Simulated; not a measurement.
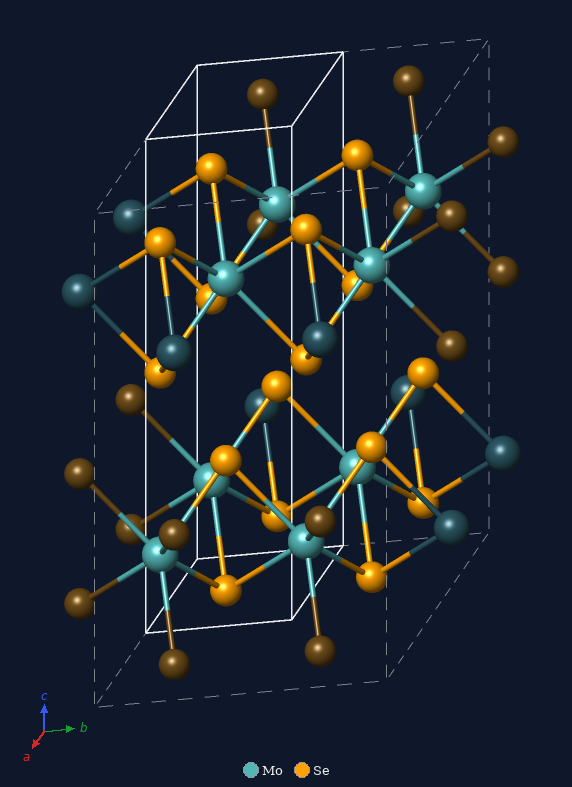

The image is a ball-and-stick drawing of a crystal, viewed from a general direction. The picture spans 2×2×1 cells, one conventional unit cell being drawn with solid lines. Outside the box, the atoms bonded to those within are drawn, in fainter colours.

MoSe₂, space group P6_3/mmc (No. 194), a = 3.28 Å, b = 3.28 Å, c = 12.92 Å, α = 90.00°, β = 90.00°, γ = 120.00°.

All computed values are from DFT PBE+D3(BJ), scalar-relativistic, plane waves, PAW. Settings: an energy cutoff of 420 eV, Brillouin-zone sampling on a 12×12×2 mesh, Gaussian smearing of 0.05 eV, no spin polarisation.

What does the calculation say: metal or gapped?

Answer. A semiconductor at this level, with a gap of 0.83 eV on the k-mesh (the true edges may lie between mesh points, so the gap can be somewhat smaller).

Would the cell expand or shrink if it could?

Answer. The computed pressure is -2.1 GPa (stretched: it would shrink). The stress isn't hydrostatic: its largest component is 3.9 GPa in size.

Origin of the cell: a structure listed in the Materials Project. The cell was then strained or its atoms displaced on purpose. The program was used for an electronic-structure calculation on it.

Timing: the PBE+D3(BJ) single point behind this (6 atoms in its input) took 7.9 s (wall time) on 2 threads of Intel Xeon at 2.7 GHz, with a peak memory of 0.55 GiB. Command: `dft run input.yaml --threads 2 --pin off --max-ram 5120MiB --backend cpu --events-out ev --progress --plain --runs-dir out`. The host was shared, and the program was a development build.
